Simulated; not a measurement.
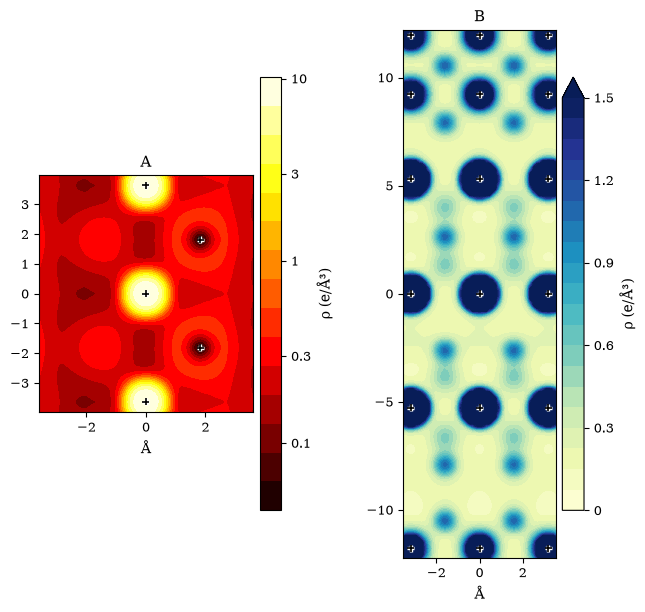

The valence charge density (pseudo) of 2 systems, each on a plane through atoms (crosses mark nuclei in the plane).

These are results of an electronic-structure code, DFT r2SCAN, scalar-relativistic, plane waves, PAW, not measurements.

System 1: TiSi, the (001) plane of the conventional cell. Space group Pnma; a structure from a database of computed crystals, not necessarily the ambient phase; started from the database_62 prototype, which need not be the ambient phase; computed without spin polarisation.

```
Ti Si
1.0
     6.50165    0.00000    0.00000
     0.00000    3.63548    0.00000
     0.00000    0.00000    4.98819
Ti Si
4 4
Cartesian
  4.3950 0.9089 1.8526
  2.1066 2.7266 3.1356
  5.3574 2.7266 4.3467
  1.1442 0.9089 0.6415
  3.5362 0.9089 4.2666
  2.9655 2.7266 0.7215
  6.2163 2.7266 1.7726
  0.2854 0.9089 3.2156
```

System 2: Hf3N2, the (100) plane of the conventional cell. Space group R3m; a structure from a database of computed crystals, not necessarily the ambient phase; started from the database_160 prototype, which need not be the ambient phase.

```
Hf N
1.0
     3.18451    0.00000    0.00000
    -1.59225    2.75786    0.00000
     0.00000    0.00000   23.74129
Hf N
9 6
Direct
  0.66667 0.33333 0.33250
  0.33333 0.66667 0.66584
  0.00000 0.00000 0.99917
  0.66667 0.33333 0.11020
  0.33333 0.66667 0.44354
  0.00000 0.00000 0.77687
  0.00000 0.00000 0.22276
  0.66667 0.33333 0.55609
  0.33333 0.66667 0.88942
  0.33333 0.66667 0.05405
  0.00000 0.00000 0.38738
  0.66667 0.33333 0.72072
  0.33333 0.66667 0.16939
  0.00000 0.00000 0.50272
  0.66667 0.33333 0.83605
```

Which map belongs to which system?

Panel A is system 1, TiSi: the plane holds Ti and Si. Ti–Si (2.57 Å): ρ is about 0.31 e/Å³ halfway. Panel B is system 2, Hf3N2: the plane holds Hf and N. Hf–Hf (3.18 Å): ρ is about 0.18 e/Å³ halfway.

Timing: of two timed runs behind this (r2SCAN cell relaxation; inputs of 5 to 8 atoms), the shorter took 3.8 min of wall time and the longer 16 min, on one thread of Intel Xeon Platinum 8259CL (Skylake/Cascade Lake) or Intel Xeon Platinum 8488C (Sapphire Rapids). Launch command: `dft run input.yaml --threads 1 --pin off --max-ram 3072MiB --backend cpu --events-out ev --progress --plain --runs-dir out`. The hosts were shared with other jobs. The program was a development build.
